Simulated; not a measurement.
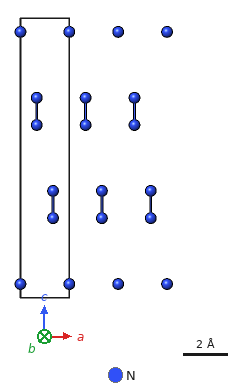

Starting structure of a crystal of N (a generated structure, set up in R-3m) (coarse preliminary run). The picture is a ball-and-stick view of the conventional cell (3 times the calculation's cell), repeated 3 × 1 × 1 with one cell outlined, seen along the b axis. Lengths and directions refer to the drawn axes.

Case: O → N on all its sites, cell and atoms relaxed.

The calculation used an electronic-structure code, DFT PBE+D3(BJ), scalar-relativistic, plane waves, PAW.

Input
```yaml
crystal:
  lattice:
    - [1.3091463021, 0.7558359699, 4.3225619859]
    - [-1.3091463021, 0.7558359699, 4.3225619859]
    - [0.0, -1.5116719399, 4.3225619859]
  atoms:
    - { symbol: "N", position: [0.0488093771, 0.0488093771, 0.0488093771] }
    - { symbol: "N", position: [0.9511906229, 0.9511906229, 0.9511906229] }
basis:
  ecutwfc: 420
kpoints:
  mp_grid: { grid: [9, 9, 9] }
hamiltonian:
  xc: pbe
  dispersion: d3bj
scf:
  occupations: { method: gaussian, width: 0.1 }
output:
  forces: true
  stress: true
  eigenvalues: true
relax:
  adjacent_minimum: "off"
  f_tol: 0.05
  max_steps: 60
  cell: { stress_tol: 0.5 }
```

Question: What does the optimiser find from here?

Answer: The largest moves relative to the cell, 0.022 Å, are those of N1 and N2. N1 goes along −c. The volume changes by +71.9 %, with a = b 2.618 → 3.609 Å (+37.8 %), c 12.968 → 11.731 Å (−9.5 %). Some distances before and after: N1–N2 1.266 → 1.102 Å. The space group stays R-3m (No. 166). After 16 accepted moves (20 points after the start) the energy has fallen by 1145 meV per atom. Largest force component: 14 eV/Å at the start, 0.017 eV/Å at the end. The pressure goes from −17.56 to 0.18 GPa. At 4 points the geometry stayed and the basis and grid were re-selected for the new cell (energy shift of 68.9 meV per atom at most each time). The run took roughly 60 core-seconds on a shared host.

History of the run:

```tsv
step	E − E(0), meV/atom	largest force component, eV/Å	pressure, GPa	volume, Å³/atom	note
0	0.00	13.8619	-17.56	12.832	
1	-856.54	2.5115	4.60	13.983	
2	-947.66	1.4922	6.73	15.463	
3	-969.31	2.1813	-4.34	16.574	
4	-982.09	0.2164	-0.74	16.272	
5	-985.13	0.3904	0.48	15.930	
6	-987.17	0.0138	-0.04	15.622	
7	-1056.08	0.1258	4.03	15.622	same geometry, new basis
8	-1089.43	0.1054	2.24	16.767	
9	-1094.18	0.3033	-0.20	18.573	
10	-1093.00	0.2868	0.35	18.780	
11	-1093.98	0.0024	0.03	18.663	
12	-1124.52	0.0242	1.21	18.663	same geometry, new basis
13	-1129.82	0.0256	0.77	19.402	
14	-1127.38	0.0513	0.14	20.863	
15	-1123.50	0.1114	-0.32	21.515	
16	-1125.22	0.0137	-0.02	21.273	
17	-1141.25	0.0219	0.30	21.273	same geometry, new basis
18	-1142.04	0.0227	0.25	21.563	
19	-1140.99	0.0264	0.11	22.057	
20	-1144.93	0.0174	0.18	22.057	same geometry, new basis
```

After the run, drawn alike:

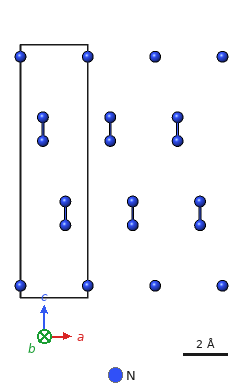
